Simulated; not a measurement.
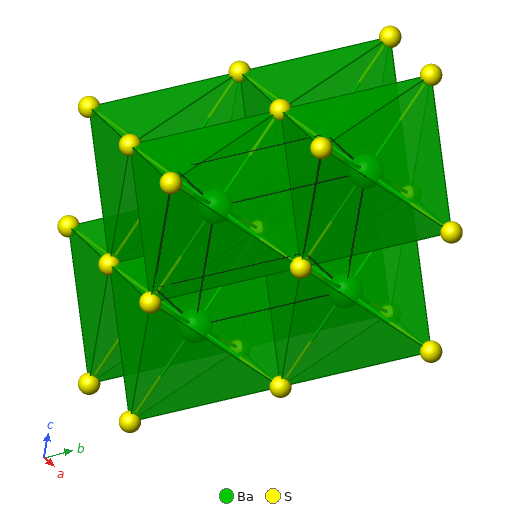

An orthographic polyhedral view of the structure, slightly off an axis. One simulation cell is framed, with atoms on its boundary repeated. A few atoms beyond the faces are included.

Here is the input:
```yaml
crystal:
  lattice:
    - [0.0, 3.307128125, 3.307128125]
    - [3.307128125, 0.0, 3.307128125]
    - [3.307128125, 3.307128125, 0.0]
  atoms:
    - { symbol: Ba, position: [0.0, 0.0, 0.0] }
    - { symbol: S, position: [0.5, 0.5, 0.5] }
basis:
  ecutwfc: 420
kpoints:
  mp_grid: { grid: [8, 8, 8] }
hamiltonian:
  xc: pbe
scf:
  occupations: { method: gaussian, width: 0.02 }
output:
  forces: true
  stress: true
  eigenvalues: true
  populations: true
  write_density: true
  write_potential: true
  elf: true
  volumetric_format: npy
```
Run as:
```sh
dft run input.yaml --threads 1 --pin off --max-ram 1331MiB --backend cpu --events-out ev --progress --plain --runs-dir out
```

Run with an electronic-structure code, DFT PBE, scalar-relativistic, plane waves, PAW and these settings: plane waves up to 420 eV, an 8×8×8 grid in reciprocal space, Gaussian smearing of 0.02 eV, no spin polarisation.

> What is the band gap, if any?

A semiconductor at this level, with a gap of 2.33 eV on the k-mesh (the true edges may lie between mesh points, so the gap can be somewhat smaller).

> What pressure does the calculation give for this cell?

The computed pressure is -2.9 GPa (stretched: it would shrink).

The structure was taken from a structure as deposited in the Crystallography Open Database. The cell was then strained or its atoms displaced on purpose. The program was used for an electronic-structure calculation on it.

Cost: the PBE single point behind this (2 atoms in its input) needed 3 s (wall time) on one thread (processor not recorded). The program was a development build.
